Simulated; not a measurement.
A periodic structure is given below.

```xyz
16
Lattice="4.2394 0.0000 0.0000 0.0000 4.5307 0.0000 0.0000 0.0000 8.9788" Properties=species:S:1:pos:R:3 pbc="T T T"
Co    0.0000    3.3981    7.6689
Co    2.1197    3.3981    1.3098
Co    0.0000    3.3981    3.4295
Co    2.1197    3.3981    5.5492
O     2.1197    3.3981    7.6689
O     0.0000    3.3981    1.3098
O     2.1197    3.3981    3.4295
O     0.0000    3.3981    5.5492
Co    2.1197    1.1327    7.6689
Co    0.0000    1.1327    1.3098
Co    2.1197    1.1327    3.4295
Co    0.0000    1.1327    5.5492
O     0.0000    1.1327    7.6689
O     2.1197    1.1327    1.3098
O     0.0000    1.1327    3.4295
O     2.1197    1.1327    5.5492
```

### What would you see if this were drawn?

The material is CoO. The atoms follow space group Cmme (No. 67); the Bravais lattice is base-centred orthorhombic. Content of the cell: 8 Co, 8 O (Z = 8). Co takes two kinds of site: 4g with five O in a distorted square pyramidal arrangement at 2.12 to 2.27 Å; 4g with six O in a distorted octahedral arrangement at 2.12 to 2.27 Å. O takes two kinds of site: 4g with five Co in a distorted square pyramidal arrangement at 2.12 to 2.27 Å; 4g with six Co in a distorted octahedral arrangement at 2.12 to 2.27 Å. The contacts within bonding distance build CoO layers parallel to (001).

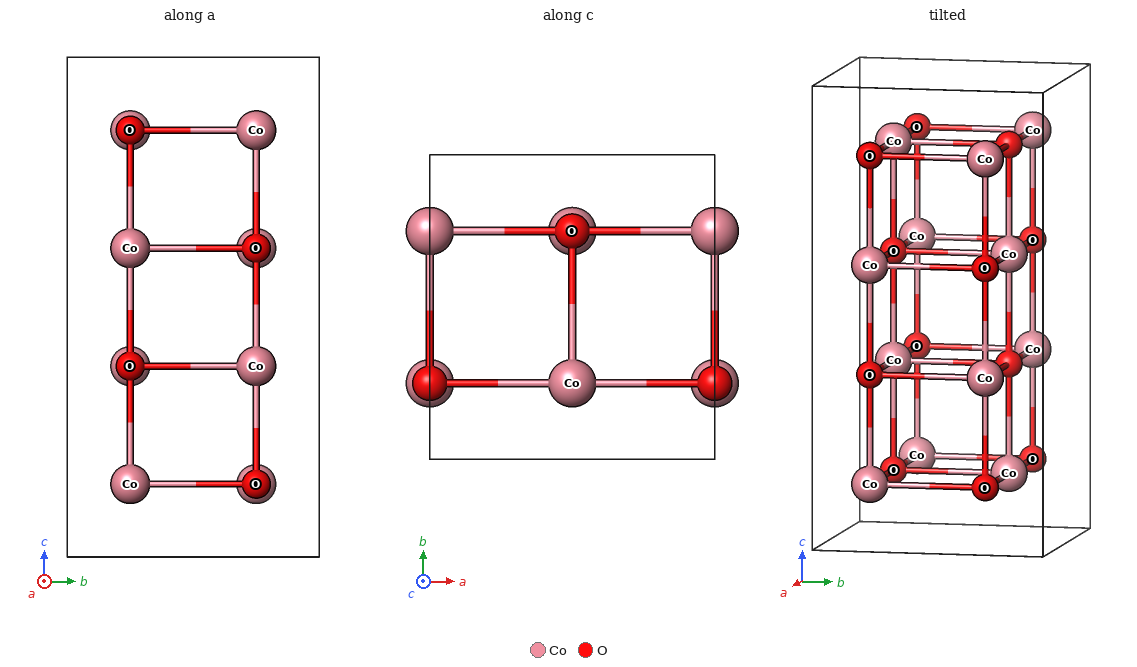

Structure drawing (ball-and-stick), viewed along the a axis, along the c axis and slightly off an axis. Atoms at the boundary of the conventional unit cell (the box) are drawn once for each face, edge or corner they touch.

It goes back to a structure as deposited in the Crystallography Open Database. The crystal was then opened or pressed together across a cut. It was set up as input for a calculation with the program.

The PBE+U single point behind this (8 atoms in its input) was stopped at its time limit after 3.6 min of wall time on 2 threads of Intel Xeon 6975P-C (Granite Rapids), with a peak memory of 3.8 GiB. The command was `dft run input.yaml --threads 2 --pin off --max-ram 5120MiB --backend cpu --events-out ev --progress --plain --runs-dir out`. The host was shared, so the time is rough. The program was a development build.
